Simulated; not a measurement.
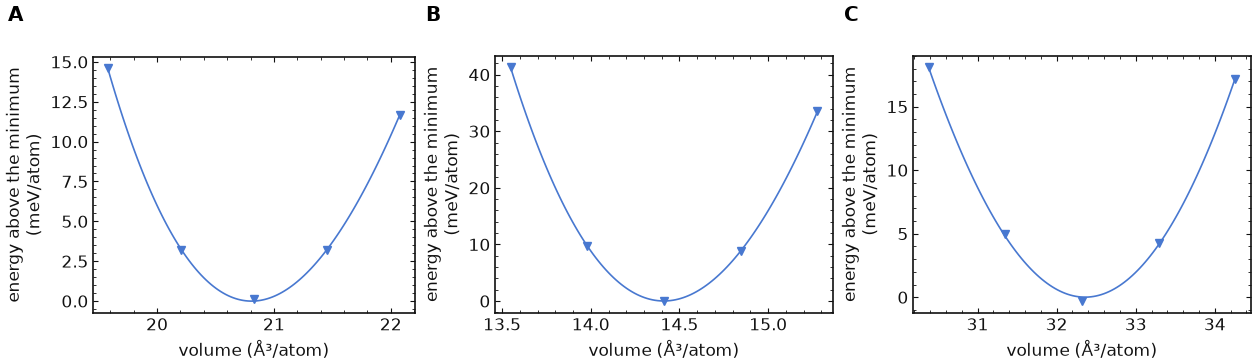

Each panel shows the energy above the minimum against volume for one of these solids: NbInS₂, P-6m2 (No. 187); Te, R-3m (No. 166); TiRu, Pm-3m (No. 221).

Method: third-order Birch-Murnaghan fit to density functional energies at scaled volumes of the given relaxed cell, shape and atoms relaxed at each volume; energies count from the fitted minimum; plane waves with PAW datasets, Γ-centred k mesh. Level: r2SCAN, no spin polarisation.

Question: Match the panels to the solids.

Answer: A is NbInS₂ (energy above the minimum from 0.1 meV/atom to 14.6 meV/atom, V0 20.81 Å³/atom, B0 55.7 GPa); B is TiRu (energy above the minimum from 0.0 meV/atom to 41.3 meV/atom, V0 14.41 Å³/atom, B0 229 GPa); C is Te (energy above the minimum from −0.3 meV/atom to 18.1 meV/atom, V0 32.36 Å³/atom, B0 49.2 GPa).

For Te, limits of the calculation: pressure derivative unusual.

Time and hardware: 15 of the runs behind this took 9.2 s to 4.5 min of wall time each (median 63 s), on one thread of Arm Neoverse V1. The hosts were shared, so the times are rough. The program was a development build.
